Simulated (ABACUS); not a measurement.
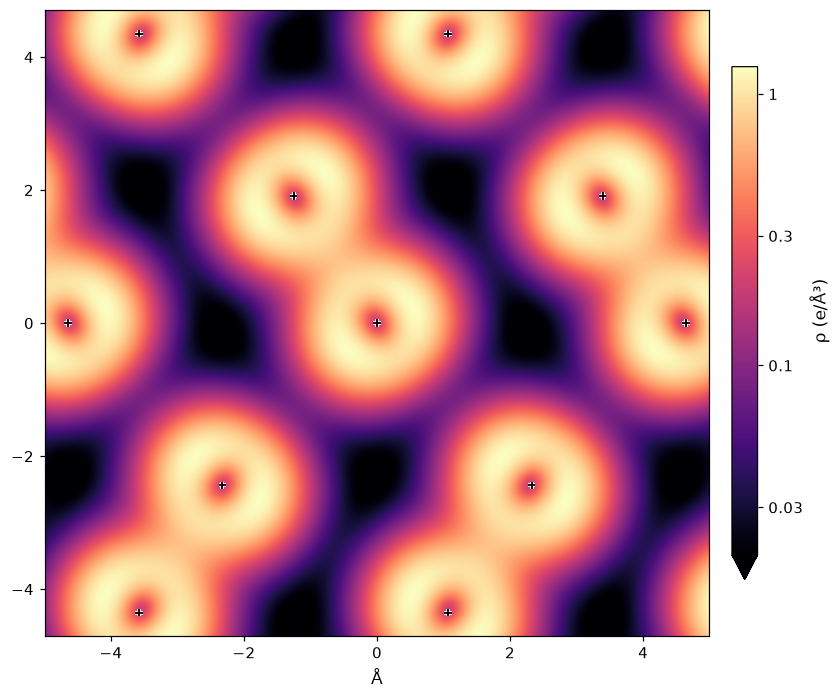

The valence charge density (pseudo) on a plane through atoms (crosses mark nuclei in the plane).

Theory: Kohn-Sham DFT of a periodic cell, r2SCAN, SG15 ONCV 1.2 PBE in ABACUS.

Candidates:
A. Br, a = 6.73 Å, b = 4.65 Å, c = 8.70 Å, α = 90.00°, β = 90.00°, γ = 90.00°. Space group Cmce; not relaxed (largest force 0.8 eV/Å).
B. SnO, a = 3.81 Å, b = 3.81 Å, c = 4.89 Å, α = 90.00°, β = 90.00°, γ = 90.00°. Space group P4/nmm; a cell that goes back to a database of computed crystals (as listed there, or changed since), not necessarily the ambient phase.

Which system is this?

Candidate A: Br on the (100) plane of the conventional cell, which holds Br. Br–Br (2.29 Å): ρ is about 0.75 e/Å³ halfway.

Timing: of two timed runs behind this (r2SCAN band structure), the shorter needed 39 s of wall time and the longer 77 s, on 4 MPI ranks of Intel Xeon 6975P-C (Granite Rapids) or Intel Xeon Platinum 8259CL (Skylake/Cascade Lake). Shared hosts.
